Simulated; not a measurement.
# Geometry relaxation of CuO (part 2 of 2)

The same run, continued: CuO (4 atoms in the cell); DFT PBE, scalar-relativistic, plane waves, PAW, no spin polarisation; cutoff 420 eV, 14×14×8 k-mesh, Gaussian smearing of 0.1 eV. The structure derives from an entry of the Crystallography Open Database. It belongs to a series of runs on one base structure; here: volume × 0.94, shape and atoms relaxed.

Geometry of the input (Å; fractional positions):
```
2.0303  -2.0326  0.1590
2.0303  2.0326  0.1590
-0.3983  0.0000  5.0702
Cu -0.0000  0.5000  0.0000
Cu 0.5000  -0.0000  0.5000
O  0.5001  0.4999  0.2500
O  0.4999  0.5001  0.7500
```

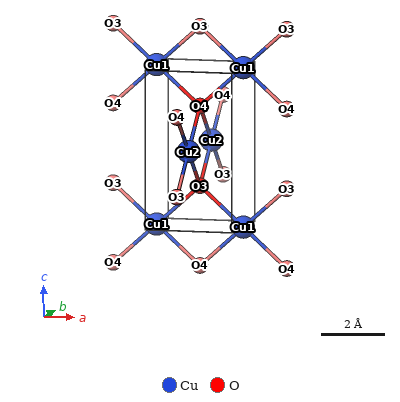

Figure 1. The geometry at step 3 of the log (ball-and-stick view of the cell of the calculation, seen slightly off an axis; neighbours outside the cell are drawn fainter; atoms are numbered from 1 in the order of the input).

```
basis re-selected at this cell: Δ(F+E_penalty+E_count) = -1.970e-4 eV, ΔP = +0.006 GPa vs the last step (what re-selecting the basis moved, of the pressure what is left beyond the Pulay correction that the steps carried, after the strain that the cell walked since its last selection, with what the two solves' SCF thresholds leave and, on support functions, any second-order correction that the steps lacked; it is no measure of the basis error at this ecutwfc). This SCF's stress stands 7.10e-2 GPa from its target on what of the cell is left free (relax.cell.stress_tol is 1.00e-1 GPa) and its largest allowed force component is 1.55e-5 eV/Å (relax.f_tol is 1.00e-2 eV/Å): within both
SCF converged after 6 iterations
Free energy (F): -14382.494535 eV
Harris-Foulkes:  -14382.494535 eV  (|F-HF|=5.46e-12)
Internal energy: -14382.481747 eV  (E = F + TS)
E sigma→0 (E₀):  -14382.488141 eV
Entropy (-TS):   -0.012788 eV (-3.197 meV/atom)
Fermi energy:    11.849575 eV
--- Per-component energies (eV) ---
  E_band       = -889.570067
  E_kinetic    = 944.332147
  E_local      = -9960.513663  (includes V_loc(G=0)·N_el)
  E_nonlocal   = 875.395892
  E_hartree    = 4316.136546
  E_xc         = -324.608848
  E_vxc        = -416.745165  (∫ρ·V_xc dr)
  E_paw        = -3636.424834  (= ΣΔE_a)
  E_vpaw       = -964.317349  (= ΣTr[D̂ρ^β])
  E_aug_tail   = 0.005475  (compensation charges beyond the density's cutoff)
  E_ewald      = -6596.804461
  E_smearing   = -0.012788  (= −TS)
  E_closure    = -0.000000  (closes the sum)
  Σ components = -14382.494535   (vs F -14382.494535, Δ=0.00e0)
--- Forces (eV/Å), atoms counted from 1 ---
  atom   1  Cu    -0.00000000     0.00000000     0.00000000
  atom   2  Cu     0.00000000     0.00000000     0.00000000
  atom   3  O      0.00000000     0.00001553     0.00000000
  atom   4  O      0.00000000    -0.00001553    -0.00000000
  max |Σ_I F_I| component: 1.26e-29 eV/Å
--- Stress (GPa, compression-positive) ---
        9.510746      -0.000000      -0.008265
       -0.000000       9.514637       0.000000
       -0.008265       0.000000       9.618256
  P = ⅓ Tr σ = 9.5479 GPa (95.479 kbar)
--- Band table (eV; the first three rows and the last of 429) ---
  k-point 0: bands = ["-101.0556", "-101.0552", "-58.5501", "-58.5501", "-58.5136", "-58.5067", "-58.2161", "-58.2161", "-8.4344", "-7.0559", "3.1903", "6.0929", "6.0965", "7.8150", "8.2051", "8.2057", "8.2694", "8.5855", "8.9626", "9.2901", "9.2915", "9.3298", "9.4181", "9.7275", "12.5133", "12.5178", "13.3507", "17.9946", "19.2470", "25.5055"]
  k-point 1: bands = ["-101.0556", "-101.0552", "-58.5501", "-58.5501", "-58.5134", "-58.5070", "-58.2161", "-58.2161", "-8.3910", "-7.1209", "3.3492", "6.1008", "6.1042", "7.7972", "8.1063", "8.1066", "8.1992", "8.2689", "9.1136", "9.3332", "9.4147", "9.4373", "9.4389", "9.6897", "12.4420", "12.4463", "13.5671", "17.5295", "19.8428", "25.5486"]
  k-point 2: bands = ["-101.0556", "-101.0553", "-58.5501", "-58.5501", "-58.5126", "-58.5078", "-58.2161", "-58.2161", "-8.2644", "-7.2985", "3.8053", "6.1207", "6.1234", "7.2572", "7.9227", "7.9228", "7.9982", "8.2619", "9.2253", "9.3427", "9.4051", "9.5910", "9.7543", "9.7561", "12.2528", "12.2565", "14.0969", "16.8160", "20.9274", "25.6811"]
  k-point 428: bands = ["-101.0538", "-101.0538", "-58.5652", "-58.5652", "-58.5073", "-58.5073", "-58.2282", "-58.2282", "-6.9293", "-6.9293", "5.6121", "5.6121", "5.7061", "5.7061", "6.0038", "6.0038", "8.7256", "8.7256", "9.3841", "9.3841", "9.7509", "9.7509", "10.3762", "10.3762", "11.3669", "11.3669", "15.7230", "15.7230", "22.8047", "22.8047"]
--- Relaxed structure (3 steps of the walk, 3 accepted, 1 SCFs on fresh bases) ---
  F+E_penalty+E_count = -14382.49453462 eV   max|allowed force component| = 1.553e-5 eV/Å   (the final SCF, on the basis selected at the relaxed cell)
  cell:  # Å, volume = 42.1030 Å³
    - [2.020670195456516, -2.02329145351505, 0.15826326807938096]
    - [2.020670195456516, 2.02329145351505, 0.158263268079381]
    - [-0.4019701169839423, 1.0496081724650392e-17, 5.117591437215096]
  atoms:
    - { symbol: Cu, position: [1.7780915628762273e-17, 0.5, 0.0] }
    - { symbol: Cu, position: [0.49999999999999994, -2.0816681711721685e-17, 0.5] }
    - { symbol: O, position: [0.5000677725352524, 0.4999322274647476, 0.25] }
    - { symbol: O, position: [0.4999322274647475, 0.5000677725352523, 0.75] }
```

Trajectory as extended XYZ (Å, eV, eV/Å), 4 frames, from step=1 to step=4:
```
4
Lattice="2.0303 -2.0326 0.1590 2.0303 2.0326 0.1590 -0.3983 0.0000 5.0702" Properties=species:S:1:pos:R:3:forces:R:3 step=1 energy=-14382.49157 pressure_GPa=10.24
Cu    1.0151    1.0163    0.0795    0.0000   0.0000   0.0000
Cu    0.8160   -1.0163    2.6146    0.0000   0.0000   0.0000
O     1.9307   -0.0003    1.4266    0.0000  -0.0001   0.0000
O     1.7315    0.0003    3.9617    0.0000   0.0001   0.0000
4
Lattice="2.0253 -2.0277 0.1586 2.0253 2.0277 0.1586 -0.4002 0.0000 5.0946" Properties=species:S:1:pos:R:3:forces:R:3 step=2 energy=-14382.49371 pressure_GPa=9.88
Cu    1.0127    1.0139    0.0793    0.0000   0.0000   0.0000
Cu    0.8126   -1.0139    2.6266    0.0000   0.0000   0.0000
O     1.9253   -0.0003    1.4323    0.0000   0.0000   0.0000
O     1.7252    0.0003    3.9796    0.0000   0.0000   0.0000
4
Lattice="2.0207 -2.0233 0.1583 2.0207 2.0233 0.1583 -0.4020 0.0000 5.1176" Properties=species:S:1:pos:R:3:forces:R:3 step=3 energy=-14382.49434 pressure_GPa=9.54
Cu    1.0103    1.0116    0.0791    0.0000   0.0000   0.0000
Cu    0.8094   -1.0116    2.6379    0.0000   0.0000   0.0000
O     1.9202   -0.0003    1.4377    0.0000   0.0000   0.0000
O     1.7192    0.0003    3.9965    0.0000   0.0000   0.0000
4
Lattice="2.0207 -2.0233 0.1583 2.0207 2.0233 0.1583 -0.4020 0.0000 5.1176" Properties=species:S:1:pos:R:3:forces:R:3 step=4 energy=-14382.49453 pressure_GPa=9.55
Cu    1.0103    1.0116    0.0791    0.0000   0.0000   0.0000
Cu    0.8094   -1.0116    2.6379    0.0000   0.0000   0.0000
O     1.9202   -0.0003    1.4377    0.0000   0.0000   0.0000
O     1.7192    0.0003    3.9965    0.0000   0.0000   0.0000
```

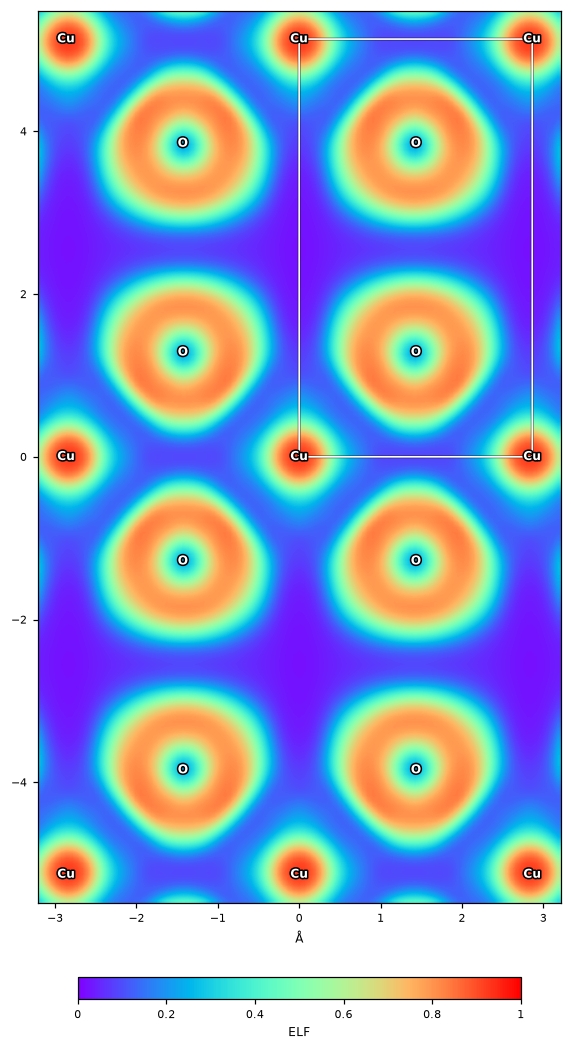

Figure 2. Electron localisation function on the (010) plane of the conventional cell. The section cuts through Cu and O sites. Cu–O (1.92 Å): the ELF is about 0.20 at the midpoint; no shared pair; the contact is polar. The strong features right at Cu lie inside the PAW spheres (semicore, d or f shells) and say nothing about bonding. In a PAW calculation such maps are meaningful between the atoms, not at the nuclei.

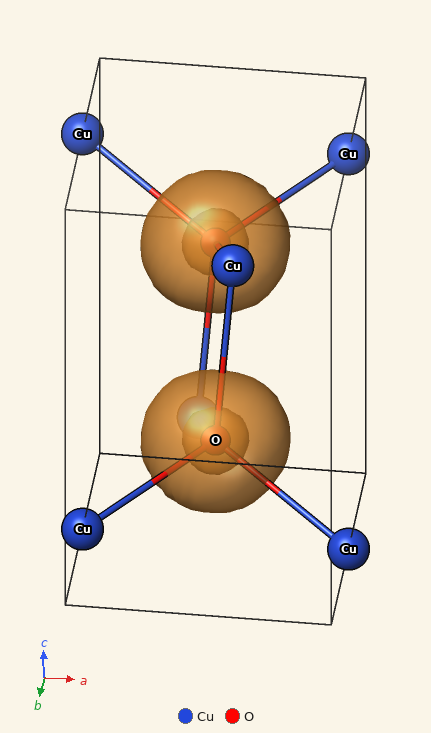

Figure 3. Isosurface of the electron localisation function at 0.7 (orange), seen at an oblique angle. Only the valence region is drawn (cores and ρ < 0.01 e/Å³ removed). Sticks mark near contacts. The outline is the cell set on symmetry axes. Values along some short contacts: Cu–O (1.92 Å): the ELF is about 0.20 at the midpoint (a polar contact without a shared pair, in a metal).

Summary:

- outcome: converged
- space group (tolerance 0.01 Å): Cccm (66)
- electrons treated: 50
- free energy: −14382.4945 eV
- Fermi energy: 11.850 eV
- gap on the k-point mesh: none (metallic)
- pressure: 9.55 GPa
- final volume: 42.10 Å³
- largest force (length of the vector) at the end: under 0.001 eV/Å
- final cell: a = 2.864 Å, b = 2.864 Å, c = 5.133 Å, α = 90.01°, β = 90.01°, γ = 89.90°
- wall time: 3.9 min
- peak memory: 0.69 GiB

The run has no spin polarisation, so a magnetic state may lie lower. The cell is under a pressure of 9.5 GPa at this level, so it is not at its volume of zero pressure.
